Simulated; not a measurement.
System: LuSe.

Space group Fm-3m; the calculation finds a residual pressure of about 3 GPa at this fixed cell.

```
Lu Se
1.0
     5.57600    0.00000    0.00000
     0.00000    5.57600    0.00000
     0.00000    0.00000    5.57600
Lu Se
4 4
Direct
  0.00000 0.00000 0.00000
  0.50000 0.50000 0.00000
  0.50000 0.00000 0.50000
  0.00000 0.50000 0.50000
  0.50000 0.00000 0.00000
  0.00000 0.50000 0.00000
  0.00000 0.00000 0.50000
  0.50000 0.50000 0.50000
```

The calculation used DFT PBE, scalar-relativistic, plane waves, PAW.

Q: What will a map of ρ − Σ ρ(atoms) show?

A: Lu–Se (2.79 Å): Δρ is +0.02 e/Å³ at the midpoint, so little or no bond charge builds up halfway.
- Over the whole cell, outside the masked cores, the largest gain, 0.05 e/Å³, lies 1.0 Å from a selenium nucleus, and the largest loss, 0.03 e/Å³, lies 1.2 Å from a lutetium nucleus.
- In all about 0.16 e an atom is rearranged against the free atoms.
- Bader charges: Lu +1.55 and Se −1.55 e.

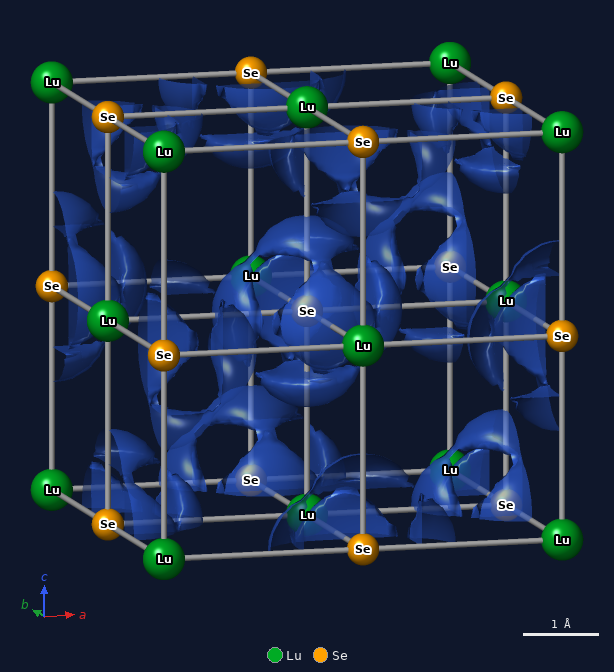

Computed deformation density: blue surfaces at +0.03, none at −0.03 e/Å³, in the conventional cell seen at an oblique angle (the regions close to the nuclei are left out).

Cores are masked to 1.0 Å (Lu) and 0.8 Å (Se).

In a PAW calculation such maps are meaningful between the atoms, not at the nuclei.

The run took 17 s on 1 thread of Arm Neoverse V1, with other jobs on the host, peak memory 0.35 GiB.
